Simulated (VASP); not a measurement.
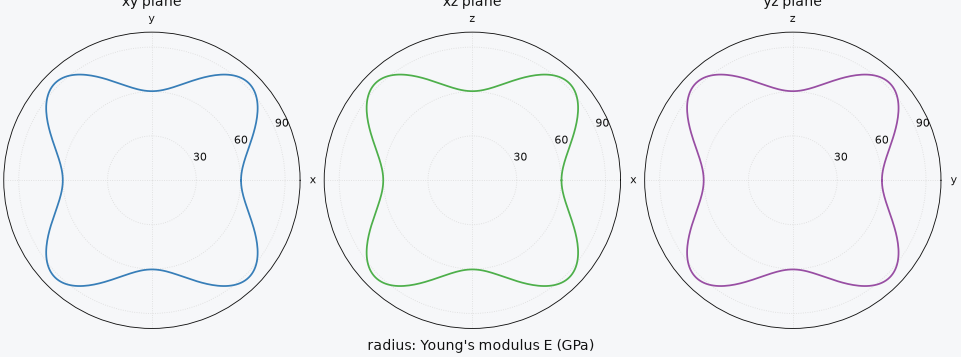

Plotted: Young's modulus as a function of direction in the xy, xz and yz planes.

Calculation (VASP 6.6.1): plane-wave DFT, no spin polarisation; elastic constants in Voigt order on the axes of the given cell. Level: LDA.

Question: For which of these solids was it computed?
A. LaP, Fm-3m (No. 225), 26.2 Å³/atom
B. InP, F-43m (No. 216), 24.7 Å³/atom
C. As, R-3m (No. 166), 20.4 Å³/atom

Answer: B, InP: E along x, y, z: 60.2, 60.2, 60.2 GPa. The others give: As, E along x, y, z: 127, 127, 68.5 GPa; LaP, E along x, y, z: 178, 178, 178 GPa.

Timing: 3 timed runs behind this (LDA elastic-constant; inputs of 2 atoms) needed 7.9 to 21 min of wall time each, on one MPI rank of various AMD EPYC and Intel Xeon processors. The hosts were shared with other jobs, which can slow a run.
